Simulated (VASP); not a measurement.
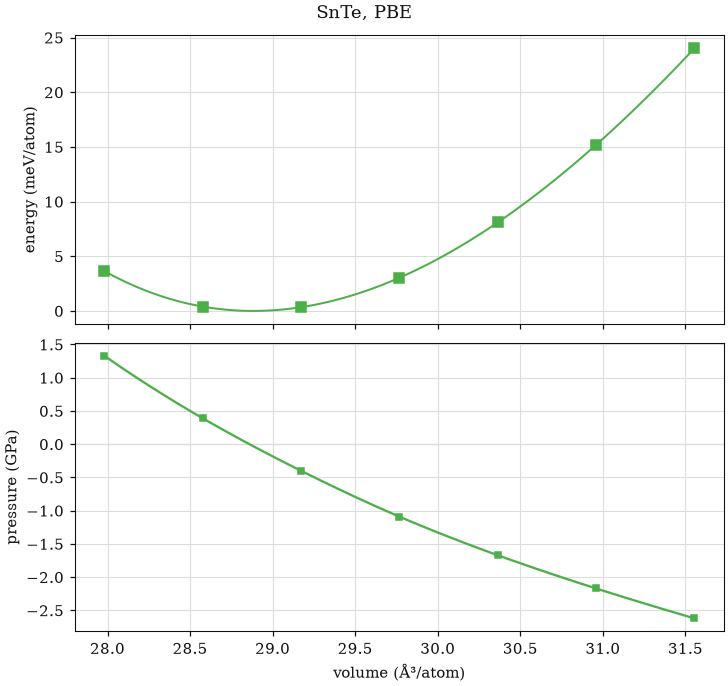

Figure. Energy and pressure against volume for SnTe, space group Pm-3m (No. 221).

A third-order Birch–Murnaghan fit gives V0 = 28.88 Å³/atom, B0 = 38.5 GPa and B′ = 6.2. The energy is 3.65 meV/atom at volume 27.98 Å³/atom and 24.01 meV/atom at 31.55 Å³/atom; the lowest computed point is at volume 29.17 Å³/atom (0.34 meV/atom). The pressure falls from 1.33 GPa at volume 27.98 Å³/atom to −2.62 GPa at 31.55 Å³/atom, and changes sign near 28.87 Å³/atom.

How it was computed, with VASP 6.6.1: plane-wave DFT, no spin polarisation; energies at scaled volumes of the given cell, shape and fractions fixed, counted from the fit's minimum, third-order Birch-Murnaghan fit. Level: PBE.

k mesh 7×7×7; occupations Fermi–Dirac; smearing width 0.05 eV; potentials VASP PAW PBE potentials, recommended; wave cutoff 520 eV.

Cell as given: a = 3.905 Å, b = 3.905 Å, c = 3.905 Å, α = 90.00°, β = 90.00°, γ = 90.00°; 2 atoms.

Wall-clock times with 2 atoms in the input: PBE equation of state (7 runs), 6.8 to 58 s each; PBE single point, 9 s. They ran on one MPI rank of Intel Xeon 6975P-C (Granite Rapids). The times give a sense of scale, and aren't a controlled comparison. The hosts were shared, so the times are rough.
